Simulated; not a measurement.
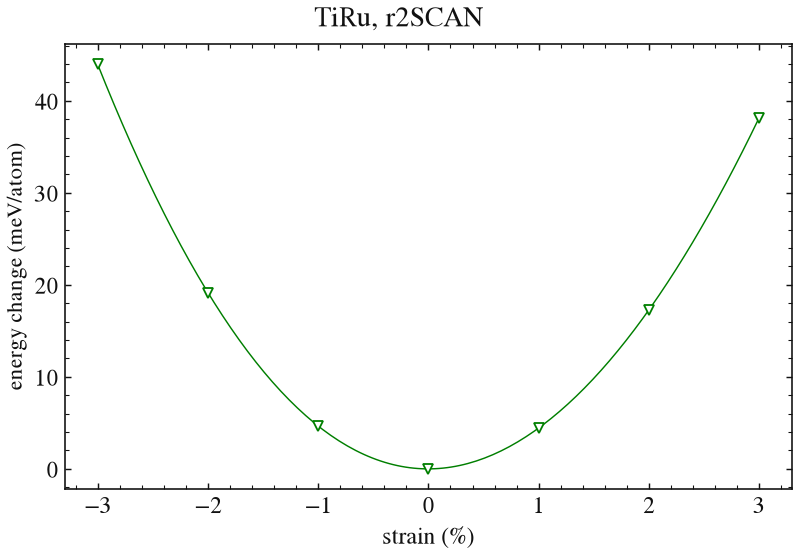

The picture above shows the energy change against strain for TiRu, space group Pm-3m (No. 221).

The given structure:
```
CELL_PARAMETERS angstrom
3.06614 0.00000 0.00000
0.00000 3.06614 0.00000
0.00000 0.00000 3.06614
ATOMIC_POSITIONS crystal
Ti 0.50000 0.50000 0.50000
Ru 0.00000 0.00000 0.00000
```

Calculation: energy, stress and cell of a relaxed crystal along a series of strains, atoms and what the cell freedom names relaxed within the symmetry; stress is positive in compression; plane waves with PAW datasets, Γ-centred k mesh; energies extrapolated to zero smearing. Level: r2SCAN, no spin polarisation.

- wave cutoff: 500 eV
- k mesh: 14×14×14
- occupations: Gaussian
- smearing width: 0.1 eV
- strain kind: biaxial in the ab plane
- cell freedom: length and tilt of c free

From this curve and the settings, what does the calculation give for the volume change, c/a and stress xx at the same points?

The volume change rises from −4.26 % at strain −3 % to 4.59 % at 3 %. The c/a falls from 1.0490 at strain −3 % to 0.9572 at 3 %. The stress xx falls from 16.86 GPa at strain −3 % to −13.62 GPa at 3 %, and changes sign near 0 %.

```
strain (%)  volume change (%)     c/a  stress xx (GPa)
        -3              -4.26  1.0490            16.86
        -2              -2.90  1.0317            10.98
        -1              -1.47  1.0155             5.30
         0               0.00  1.0000             0.00
         1               1.49  0.9850            -4.86
         2               3.02  0.9707            -9.37
         3               4.59  0.9572           -13.62
```

Wall-clock times with 2 atoms in the input: r2SCAN single point, 9.9 s; r2SCAN cell relaxation (6 runs), 72 to 84 s each. They ran on one thread (processor not recorded). This isn't a like-for-like benchmark. The program was a development build.
